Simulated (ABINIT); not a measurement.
# Dielectric calculation of BaO₂ (part 1 of 3)

- system: BaO₂ (I4/mmm, 3 atoms in the cell)
- method: Kohn-Sham DFT of a periodic cell, LDA, spin-orbit coupling, JTH PAW LDA v2.0, no spin polarisation (ABINIT 10.8.3)

The structure derives from an entry of the Crystallography Open Database.

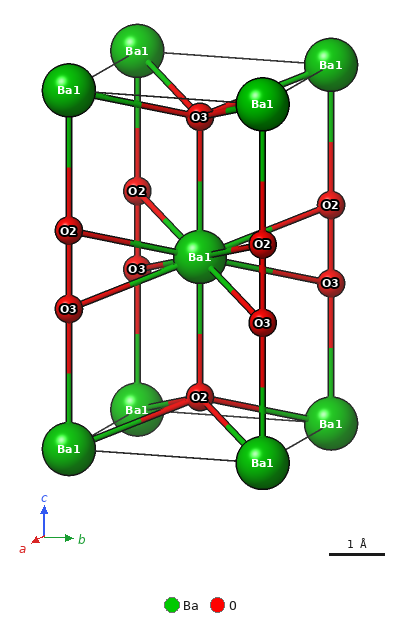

Figure 1. The input geometry (ball-and-stick view of the cell 2 times as large as that of the calculation, set on its symmetry axes, seen slightly off an axis; atoms are numbered from 1 in the order of the input). Near neighbours in the crystal (not all of them lie inside the picture): Ba has 10 O at 2.65 to 2.79 Å; O has 5 Ba at 2.65 to 2.79 Å and 1 O at 1.48 Å.

Results in brief:

```tsv
quantity	value
outcome	converged
space group (tolerance 0.01 Å)	I4/mmm (139)
electrons treated	22
free energy	−1587.4595 eV
Fermi energy	2.698 eV
pressure	−4.94 GPa
largest force (length of the vector)	0.556 eV/Å
ε∞ (xx, yy, zz)	3.58, 3.58, 3.88
Born charges (mean of the diagonal)	Ba1 (2.87 e); O2, O3 (−1.43 e)
hardware	1 thread of Intel Xeon (Sapphire Rapids), 64 GiB of memory available, shared host
wall time	9.3 min
peak memory	0.37 GiB
```

The k-point mesh may be coarse for a cell of this size, so the results may not be converged.

The input:
```
# Datasets
ndtset 3

# Pseudopotentials
pp_dirpath "./"
pseudos "Ba.LDA_PW-JTH.xml, O.LDA_PW-JTH.xml"

# Structure
acell 3*1.0
rprim
    -3.5919914177     3.5919914177     6.4048487542
     3.5919914177    -3.5919914177     6.4048487542
     3.5919914177     3.5919914177    -6.4048487542
ntypat 2
znucl 56 8
natom 3
typat 1 2 2
xred
            0.0            0.0            0.0
   0.6093000000   0.6093000000            0.0
   0.3907000000   0.3907000000            0.0

# Plane-wave basis
ecut 18.0
pawecutdg 36.0

# k points
ngkpt 4 4 4
nshiftk 1
shiftk 0.0 0.0 0.0

# Exchange and correlation
ixc 7

# Bands and occupations
nband 22
occopt 1

# Spin
nspinor 2
nspden 1
pawspnorb 1

# SCF cycle
nstep 80
diemac 6.0

# Output
prteig 0
prtebands 0
prtwf 0
prtden 0
prtpot 0

# Dataset 1: ground state
kptopt1 4
tolvrs1 1.0e-15
prtwf1 1

# Dataset 2: derivatives of the wave functions by k
iscf2 -3
rfelfd2 2
rfdir2 1 1 1
getwfk2 1
kptopt2 3
nqpt2 1
qpt2 0.0 0.0 0.0
tolwfr2 1.0e-18
prtwf2 1

# Dataset 3: response at q = 0 to electric field
rfelfd3 3
rfdir3 1 1 1
getwfk3 1
getddk3 2
kptopt3 3
nqpt3 1
qpt3 0.0 0.0 0.0
tolvrs3 1.0e-9
```

File mrgddb.in:
```
merged_DDB
BaO2
2
runo_DS1_DDB
runo_DS3_DDB
```

File anaddb.abi:
```
ddb_filepath "merged_DDB"
output_file "anaddb.abo"
outdata_prefix "ana"
asr 2
chneut 1
dipdip 1
dieflag 2
enunit 0
```

Launch command:
```bash
abinit run.abi > log 2>&1
mrgddb < mrgddb.in > mrgddb.log 2>&1
anaddb anaddb.abi > anaddb.log 2>&1
```

What the program printed:
```
.Version 10.8.3 of ABINIT
 DATASET    1 : space group I4 2 2 (# 97); Bravais tI (body-center tetrag.)
================================================================================
 Values of the parameters that define the memory need for DATASET  1.
     intxc =       0    ionmov =       0      iscf =      17    lmnmax =      18
     lnmax =       6     mgfft =      32  mpssoang =       3    mqgrid =    3001
     natom =       3  nloc_mem =       2    nspden =       1   nspinor =       2
    nsppol =       1      nsym =       8    n1xccc =       1    ntypat =       2
    occopt =       1   xclevel =       1
       mpw =        1218          nfft =       32768          nkpt =          14
 PAW method is used; the additional fine FFT grid is defined by:
   mgfftf=        48    nfftf =    110592
================================================================================
================================================================================

 DATASET    2 : space group I4 2 2 (# 97); Bravais tI (body-center tetrag.)
================================================================================
 Values of the parameters that define the memory need for DATASET  2 (RF).
     intxc =       0      iscf =      -3    lmnmax =      18     lnmax =       6
     mgfft =      32  mpssoang =       3    mqgrid =    3001     natom =       3
  nloc_mem =       2    nspden =       1   nspinor =       2    nsppol =       1
      nsym =       8    n1xccc =       1    ntypat =       2    occopt =       1
   xclevel =       1
      nfft =       32768          nkpt =          64
================================================================================
================================================================================

 DATASET    3 : space group I4 2 2 (# 97); Bravais tI (body-center tetrag.)
================================================================================
 Values of the parameters that define the memory need for DATASET  3 (RF).
     intxc =       0      iscf =       7    lmnmax =      18     lnmax =       6
     mgfft =      32  mpssoang =       3    mqgrid =    3001     natom =       3
  nloc_mem =       2    nspden =       1   nspinor =       2    nsppol =       1
      nsym =       8    n1xccc =       1    ntypat =       2    occopt =       1
   xclevel =       1
      nfft =       32768          nkpt =          64
================================================================================
================================================================================

--------------------------------------------------------------------------------
------------- Echo of variables that govern the present computation ------------
--------------------------------------------------------------------------------
 -outvars: echo values of preprocessed input variables --------
            acell      1.0000000000E+00  1.0000000000E+00  1.0000000000E+00 Bohr
              amu      1.37327000E+02  1.59994000E+01
           diemac      6.00000000E+00
             ecut      1.80000000E+01 Hartree
           getddk1          0
           getddk2          0
           getddk3          2
           getwfk1          0
           getwfk2          1
           getwfk3          1
             iscf1         17
             iscf2         -3
             iscf3          7
                       outvar_i_n : Printing only first  50 k-points.
              ixc           7
           jdtset        1    2    3
                       outvar_i_n : Printing only first  50 k-points.
           kptopt1          4
           kptopt2          3
           kptopt3          3
         kptrlatt        4    0    0      0    4    0      0    0    4
          kptrlen      2.87359313E+01
            natom           3
            nband1         22
            nband2         22
            nband3         22
           ndtset           3
            ngfft          32      32      32
          ngfftdg          48      48      48
             nkpt1         14
             nkpt2         64
             nkpt3         64
             nqpt1          0
             nqpt2          1
             nqpt3          1
          nspinor           2
            nstep          80
             nsym           8
           ntypat           2
        optdriver1          0
        optdriver2          1
        optdriver3          1
        pawcpxocc           2
        pawecutdg      3.60000000E+01 Hartree
        pawspnorb           1
           prtden           0
        prtebands           0
           prteig           0
            prtwf1          1
            prtwf2          1
            prtwf3          0
           rfelfd1          0
           rfelfd2          2
           rfelfd3          3
            rprim     -3.5919914177E+00  3.5919914177E+00  6.4048487542E+00
                       3.5919914177E+00 -3.5919914177E+00  6.4048487542E+00
                       3.5919914177E+00  3.5919914177E+00 -6.4048487542E+00
          spgroup          97
           tolvrs1     1.00000000E-15
           tolvrs2     0.00000000E+00
           tolvrs3     1.00000000E-09
           tolwfr1     0.00000000E+00
           tolwfr2     1.00000000E-18
           tolwfr3     0.00000000E+00
            typat      1  2  2
           useylm           1
                       outvars : Printing only first  50 k-points.
           xangst      0.0000000000E+00  0.0000000000E+00  0.0000000000E+00
                      -3.4906486845E-17  6.3235995357E-17  4.1302009772E+00
                       4.6168724558E-17 -2.8003060721E-17  2.6483990182E+00
            xcart      0.0000000000E+00  0.0000000000E+00  0.0000000000E+00
                      -6.5963700154E-17  1.1949871252E-16  7.8049486919E+00
                       8.7246244996E-17 -5.2918115450E-17  5.0047488165E+00
             xred      0.0000000000E+00  0.0000000000E+00  0.0000000000E+00
                       6.0930000000E-01  6.0930000000E-01  7.4519961414E-18
                       3.9070000000E-01  3.9070000000E-01  4.7784258862E-18
            znucl       56.00000    8.00000

================================================================================

 chkinp: Checking input parameters for consistency, jdtset=   1.

 chkinp: Checking input parameters for consistency, jdtset=   2.

 chkinp: Checking input parameters for consistency, jdtset=   3.

================================================================================
== DATASET  1 ==================================================================

--- !DatasetInfo
iteration_state: {dtset: 1, }
dimensions: {natom: 3, nkpt: 14, mband: 22, nsppol: 1, nspinor: 2, nspden: 1, mpw: 1218, }
cutoff_energies: {ecut:  18.0, pawecutdg:  36.0, }
electrons: {nelect:   2.20000000E+01, charge:   0.00000000E+00, occopt:   1.00000000E+00, tsmear:   1.00000000E-02, }
meta: {optdriver: 0, ionmov: 0, optcell: 0, iscf: 17, paral_kgb: 0, }
...

 Exchange-correlation functional for the present dataset will be:
  LDA: Perdew-Wang 92 LSD fit to Ceperley-Alder data - ixc=7
  J.P.Perdew and Y.Wang, PRB 45, 13244 (1992)

 Real(R)+Recip(G) space primitive vectors, cartesian coordinates (Bohr,Bohr^-1):
 R(1)= -3.5919914  3.5919914  6.4048488  G(1)=  0.0000000  0.1391986  0.0780659
 R(2)=  3.5919914 -3.5919914  6.4048488  G(2)=  0.1391986  0.0000000  0.0780659
 R(3)=  3.5919914  3.5919914 -6.4048488  G(3)=  0.1391986  0.1391986  0.0000000
 Unit cell volume ucvol=  3.3055174E+02 bohr^3
 Angles (23,13,12)=  1.27868841E+02  1.27868841E+02  7.68375972E+01 degrees

 Coarse grid specifications (used for wave-functions):

 getcut: wavevector=  0.0000  0.0000  0.0000  ngfft=  32  32  32
         ecut(hartree)=     18.000   => boxcut(ratio)=   2.05016

 Fine grid specifications (used for densities):

 getcut: wavevector=  0.0000  0.0000  0.0000  ngfft=  48  48  48
         ecut(hartree)=     36.000   => boxcut(ratio)=   2.17452

--- Pseudopotential description ------------------------------------------------
- pspini: atom type   1  psp file is ./Ba.LDA_PW-JTH.xml
 Pseudopotential format is: paw10
 basis_size (lnmax)=  6 (lmn_size= 18), orbitals=   0   0   1   1   2   2
 Spheres core radius: rc_sph= 2.31518568
 Shapefunction is SIN type: shapef(r)=[sin(pi*r/rshp)/(pi*r/rshp)]**2
 Radius for shape functions =  1.90897922
 Compensation charge density is not taken into account in XC energy/potential

- pspini: atom type   2  psp file is ./O.LDA_PW-JTH.xml
 Pseudopotential format is: paw10
 basis_size (lnmax)=  4 (lmn_size=  8), orbitals=   0   0   1   1
 Spheres core radius: rc_sph= 1.41465230
 Shapefunction is SIN type: shapef(r)=[sin(pi*r/rshp)/(pi*r/rshp)]**2
 Radius for shape functions =  1.20231231
 Compensation charge density is not taken into account in XC energy/potential

   1.56975944E+03                                ecore*ucvol(ha*bohr**3)
--------------------------------------------------------------------------------

================================================================================

--- !BeginCycle
iteration_state: {dtset: 1, }
solver: {iscf: 17, nstep: 80, nline: 4, wfoptalg: 10, }
tolerances: {tolvrs: 1.00E-15, }
...

     iter   Etot(hartree)      deltaE(h)  residm     nres2
 ETOT  1  -58.321303689949    -5.832E+01 4.827E-02 3.011E+01
 ETOT  2  -58.349164349464    -2.786E-02 7.983E-04 9.371E+00
 ETOT  3  -58.338852864055     1.031E-02 3.830E-04 6.423E-01
 ETOT  4  -58.338068471622     7.844E-04 4.668E-05 3.729E-02
 ETOT  5  -58.338058439237     1.003E-05 1.243E-06 4.439E-03
 ETOT  6  -58.338061590939    -3.152E-06 2.903E-07 3.654E-04
 ETOT  7  -58.338061084911     5.060E-07 3.340E-08 1.467E-05
 ETOT  8  -58.338061120762    -3.585E-08 3.960E-09 1.068E-06
 ETOT  9  -58.338061120769    -7.439E-12 5.685E-10 1.312E-07
 ETOT 10  -58.338061120767     2.345E-12 7.765E-11 6.763E-10
 ETOT 11  -58.338061120770    -3.290E-12 1.096E-11 4.470E-10
 ETOT 12  -58.338061120770    -1.421E-13 1.522E-12 7.466E-11
 ETOT 13  -58.338061120770    -4.263E-14 2.337E-13 3.589E-13
 ETOT 14  -58.338061120770     1.705E-13 3.164E-14 2.146E-13
 ETOT 15  -58.338061120770     3.482E-13 4.937E-15 6.162E-15
 ETOT 16  -58.338061120770     6.395E-14 6.754E-16 5.953E-16

 At SCF step   16       nres2   =  5.95E-16 < tolvrs=  1.00E-15 =>converged.

 Cartesian components of stress tensor (hartree/bohr^3)
  sigma(1 1)=  1.44678661E-04  sigma(3 2)=  0.00000000E+00
  sigma(2 2)=  1.44678661E-04  sigma(3 1)=  0.00000000E+00
  sigma(3 3)=  2.14530950E-04  sigma(2 1)=  0.00000000E+00

--- !ResultsGS
iteration_state: {dtset: 1, }
comment   : Summary of ground state results
lattice_vectors:
- [ -3.5919914,   3.5919914,   6.4048488, ]
- [  3.5919914,  -3.5919914,   6.4048488, ]
- [  3.5919914,   3.5919914,  -6.4048488, ]
lattice_lengths: [   8.17477,    8.17477,    8.17477, ]
lattice_angles: [127.869, 127.869,  76.838, ] # degrees, (23, 13, 12)
lattice_volume:   3.3055174E+02
convergence: {deltae:  6.395E-14, res2:  5.953E-16, residm:  6.754E-16, diffor: null, }
etotal    :  -5.83380611E+01
entropy   :   0.00000000E+00
fermie    :   9.91387224E-02
cartesian_stress_tensor: # hartree/bohr^3
- [  1.44678661E-04,   0.00000000E+00,   0.00000000E+00, ]
- [  0.00000000E+00,   1.44678661E-04,   0.00000000E+00, ]
- [  0.00000000E+00,   0.00000000E+00,   2.14530950E-04, ]
pressure_GPa:  -4.9416E+00
xred      :
- [  0.0000E+00,   0.0000E+00,   0.0000E+00, Ba]
- [  6.0930E-01,   6.0930E-01,   7.4520E-18,  O]
- [  3.9070E-01,   3.9070E-01,   4.7784E-18,  O]
cartesian_forces: # hartree/bohr
- [ -6.43922651E-19,  -6.43922651E-19,   1.50637465E-48, ]
- [ -2.83516090E-19,  -2.83516090E-19,  -1.08061044E-02, ]
- [  9.27438741E-19,   9.27438741E-19,   1.08061044E-02, ]
force_length_stats: {min:   9.10644146E-19, max:   1.08061044E-02, mean:   7.20406962E-03, }
...

 Integrated electronic density in atomic spheres:
 ------------------------------------------------
 Atom  Sphere_radius  Integrated_density
    1        2.31519          6.50176832
    2        1.41465          4.46643788
    3        1.41465          4.46643788

================================================================================

 ----iterations are completed or convergence reached----

 Mean square residual over all n,k,spin=   23.878E-19; max=  67.538E-17
 reduced coordinates (array xred) for    3 atoms
       0.000000000000      0.000000000000      0.000000000000
       0.609300000000      0.609300000000      0.000000000000
       0.390700000000      0.390700000000      0.000000000000
 rms dE/dt=  5.6511E-02; max dE/dt=  6.9211E-02; dE/dt below (all hartree)
    1       0.000000000000      0.000000000000     -0.000000000000
    2       0.069211464498      0.069211464498     -0.069211464498
    3      -0.069211464498     -0.069211464498      0.069211464498

 cartesian coordinates (angstrom) at end:
    1      0.00000000000000     0.00000000000000     0.00000000000000
    2     -0.00000000000000     0.00000000000000     4.13020097720181
    3      0.00000000000000    -0.00000000000000     2.64839901820573

 cartesian forces (hartree/bohr) at end:
    1     -0.00000000000000    -0.00000000000000     0.00000000000000
    2     -0.00000000000000    -0.00000000000000    -0.01080610443031
    3      0.00000000000000     0.00000000000000     0.01080610443031
 frms,max,avg= 5.0940465E-03 1.0806104E-02   0.000E+00  0.000E+00  0.000E+00 h/b

 cartesian forces (eV/Angstrom) at end:
    1     -0.00000000000000    -0.00000000000000     0.00000000000000
    2     -0.00000000000000    -0.00000000000000    -0.55567223154861
    3      0.00000000000000     0.00000000000000     0.55567223154861
 frms,max,avg= 2.6194640E-01 5.5567223E-01   0.000E+00  0.000E+00  0.000E+00 e/A
 length scales=  1.000000000000  1.000000000000  1.000000000000 bohr
              =  0.529177210544  0.529177210544  0.529177210544 angstroms
 Fermi (or HOMO) energy (hartree) =   0.09914   Average Vxc (hartree)=  -0.39704
 Eigenvalues (hartree) for nkpt=  14  k points:
 kpt#   1, nband= 22, wtk=  0.01563, kpt=  0.0000  0.0000  0.0000 (reduced coord)
  -0.86681   -0.86681   -0.65489   -0.65489   -0.41757   -0.41757   -0.35245   -0.35245
  -0.27940   -0.27940   -0.27919   -0.27919   -0.13711   -0.13711   -0.03301   -0.03301
  -0.02791   -0.02791    0.05363    0.05363    0.05456    0.05456
 prteigrs : prtvol=0 or 1, do not print more k-points.

--- !EnergyTerms
iteration_state     : {dtset: 1, }
comment             : Components of total free energy in Hartree
kinetic             :  2.40183518230504E+01
hartree             :  1.24836425525730E+01
xc                  : -1.53204294433750E+01
Ewald energy        : -4.73571311754193E+01
psp_core            :  4.74890686381243E+00
local_psp           : -3.96987542110481E+01
PAW spherical_terms :  2.78735246599317E+00
total_energy        : -5.83380611244134E+01
total_energy_eV     : -1.58745951409806E+03
...

--- !EnergyTermsDC
iteration_state     : {dtset: 1, }
comment             : '"Double-counting" decomposition of free energy'
band_energy         : -5.89806326474834E+00
Ewald energy        : -4.73571311754193E+01
psp_core            :  4.74890686381243E+00
xc_dc               : -1.20219633341490E+01
PAW spherical_terms :  2.19018978973465E+00
total_energy_dc     : -5.83380611207696E+01
total_energy_dc_eV  : -1.58745951399891E+03
...

--- !EnergyTermsWithPAWCore
iteration_state     : {dtset: 1, }
comment             : 'Components of total free energy, including PAW core contributions'
Total energy        : -8.27908732738880E+03
Total energy DC     : -8.27908732738515E+03
Total energy (eV)   : -2.25285443029783E+05
Total energy DC (eV): -2.25285443029684E+05
...

 Cartesian components of stress tensor (hartree/bohr^3)
  sigma(1 1)=  1.44678661E-04  sigma(3 2)=  0.00000000E+00
  sigma(2 2)=  1.44678661E-04  sigma(3 1)=  0.00000000E+00
  sigma(3 3)=  2.14530950E-04  sigma(2 1)=  0.00000000E+00

-Cartesian components of stress tensor (GPa)         [Pressure= -4.9416E+00 GPa]
- sigma(1 1)=  4.25659317E+00  sigma(3 2)=  0.00000000E+00
- sigma(2 2)=  4.25659317E+00  sigma(3 1)=  0.00000000E+00
- sigma(3 3)=  6.31171846E+00  sigma(2 1)=  0.00000000E+00
```
